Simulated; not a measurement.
In

The calculation's input:

```
crystal:
  lattice:
    - [3.2795795742, 0.0, 0.0]
    - [-1.6397897871, 2.840199225, 0.0]
    - [0.0, 0.0, 10.2051844148]
  atoms:
    - { symbol: In, position: [0.0, 0.0, 0.0078569542] }
    - { symbol: In, position: [0.33333333, 0.66666667, 0.25] }
    - { symbol: In, position: [0.0, 0.0, 0.4921430458] }
    - { symbol: In, position: [0.66666667, 0.33333333, 0.75] }
basis:
  ecutwfc: 420
kpoints:
  mp_grid: { grid: [15, 15, 4] }
hamiltonian:
  xc: pbesol
scf:
  occupations: { method: gaussian, width: 0.1 }
output:
  forces: true
  stress: true
  eigenvalues: true
  write_density: true
  write_potential: true
  elf: true
  volumetric_format: npy
```

Launched as:

```sh
dft run input.yaml --threads 1 --pin off --max-ram 1331MiB --backend cpu --events-out ev --progress --plain --runs-dir out
```

Below, planes, directions and counts refer to the conventional cell (a = 3.28 Å, b = 3.28 Å, c = 10.21 Å, α = 90.00°, β = 90.00°, γ = 120.00°).

Space group P-6m2; a structure from a database of computed crystals, not necessarily the ambient phase; changed on purpose from its base cell (strained and moved within a subgroup); not relaxed (largest force 0.3 eV/Å); computed pressure about 4 GPa in this cell.

Computed with DFT PBEsol, scalar-relativistic, plane waves, PAW.

Q: What can the converged valence pseudo-density and electron localisation function tell about the bonding?

A: In–In (3.11 Å): ρ is about 0.18 e/Å³ halfway; the ELF is about 0.30 at the midpoint; no shared electron pair shows on this line.
In–In (3.24 Å): ρ is about 0.15 e/Å³ halfway; the ELF is about 0.30 at the midpoint; no shared electron pair shows on this line.

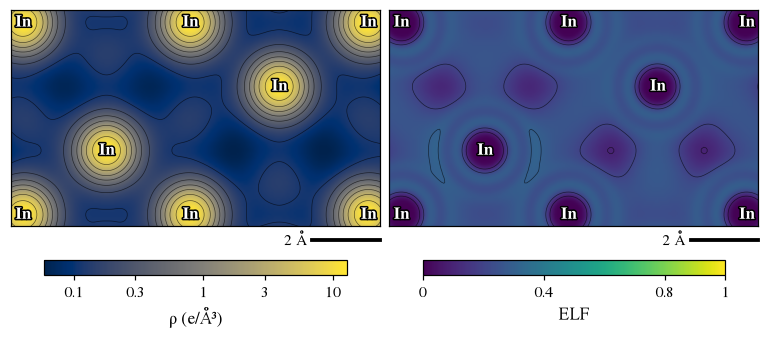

Computed valence pseudo-density and electron localisation function on the (110) plane of the conventional cell, in this order. 

Time and hardware: the PBEsol single point behind this (4 atoms in its input) took 49 s of wall time on one thread (processor not recorded). The program was a development build.
